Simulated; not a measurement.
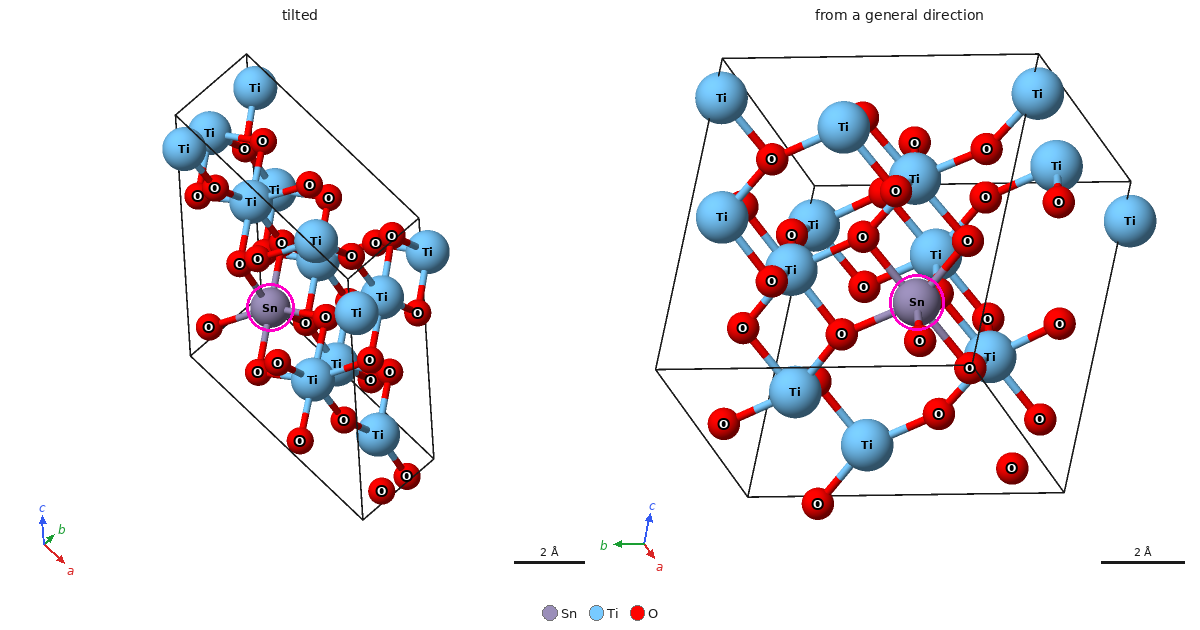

This ball-and-stick model is shown slightly off an axis and from a general direction. The frame is the supercell; atoms at its boundary are shown with their periodic copies. The host is TiO2, in a cell of 30 sites, and the cell is neutral. A ring marks the defect's site.

Name the defect and give its surroundings.

Answer. Tin on a titanium site (a substitutional impurity). It is bonded to six O at about 2.0 to 2.1 Å. Some metal-metal contacts may not be counted.

The atoms were relaxed in the host's cell with DFT PBE, scalar-relativistic, plane waves, PAW.

Cost: the PBE relaxation behind this (30 atoms in its input) took 22 s of wall time on 8 threads of Arm Neoverse V2, with a peak memory of 1.1 GiB. The machine was shared, and the program was a development build.
